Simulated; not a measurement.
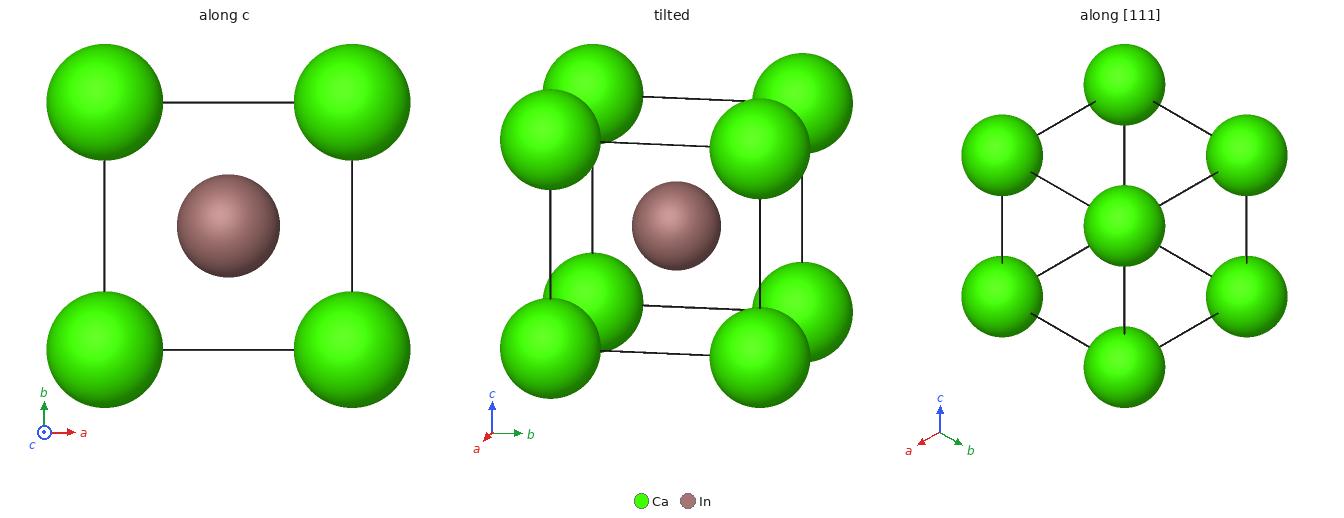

The crystal in a spheres-only representation, seen along the c axis, slightly off an axis and along [111]. The lines enclose the conventional unit cell; boundary atoms appear with their images.

Q: Which compound is drawn?

A: CaIn. The cell holds 1 Ca, 1 In, counting shared atoms by their share.

Q: What are the crystal system and the lattice centring?

A: Primitive cubic.

Q: Which of the 230 space groups is it?

A: Pm-3m (No. 221), with Ca on 1a and In on 1b.

Q: Which known structure type is this?

A: Caesium chloride (CsCl, B2) type.

Starting structure: a structure listed in the Materials Project. Earlier steps of the study may have refined or changed the cell and positions. It was run through an electronic-structure code as a DFT input.

The PBE+U single point behind this (2 atoms in its input) needed 3.1 s on one thread (processor not recorded). The program was a development build.
